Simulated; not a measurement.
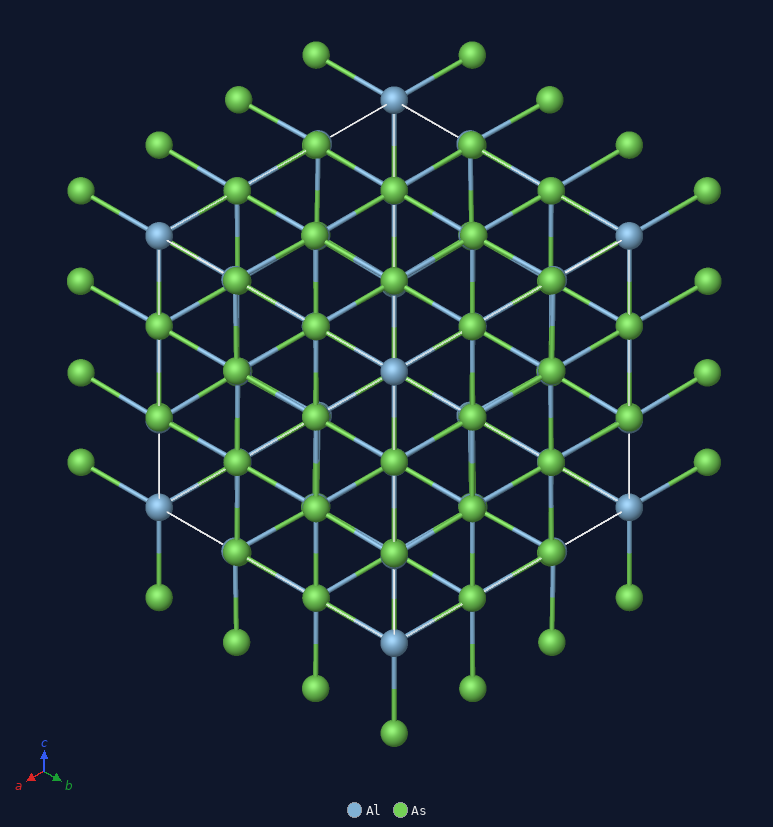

Shown here is a ball-and-stick view of the crystal, taken along [111]. Thin lines show the simulation cell, with boundary atoms drawn in all their periodic places. A few atoms beyond the faces are included.

The cell is given by a = 12.008 Å, b = 12.008 Å, c = 12.008 Å, α = 60.00°, β = 60.00°, γ = 60.00°.

Connected in the drawing: Al–As up to 3.08 Å (cut-off distances).

The composition is Al27As26.

**To which lattice type does it belong?**

Face-centred cubic.

**How many neighbours does As have, and of what kind?**

Each As has four Al in a tetrahedral arrangement at about 2.4 Å.

**Describe the bonded network.**

The bonds build a three-dimensional framework.

The cell started as a structure as deposited in the Crystallography Open Database, repeated into a supercell with a point defect put in. The atoms were relaxed in a fixed cell with DFT, PBE, plane-wave PAW, scalar-relativistic.

The run behind this (53 atoms in its input) took 3.4 min on 4 threads of Arm Neoverse V1, with a peak memory of 6.8 GiB. Command: `dft run input.yaml --threads 4 --pin off --max-ram 10240MiB --backend cpu --events-out ev --progress --plain --runs-dir out`. The host was shared, and the program was a development build.
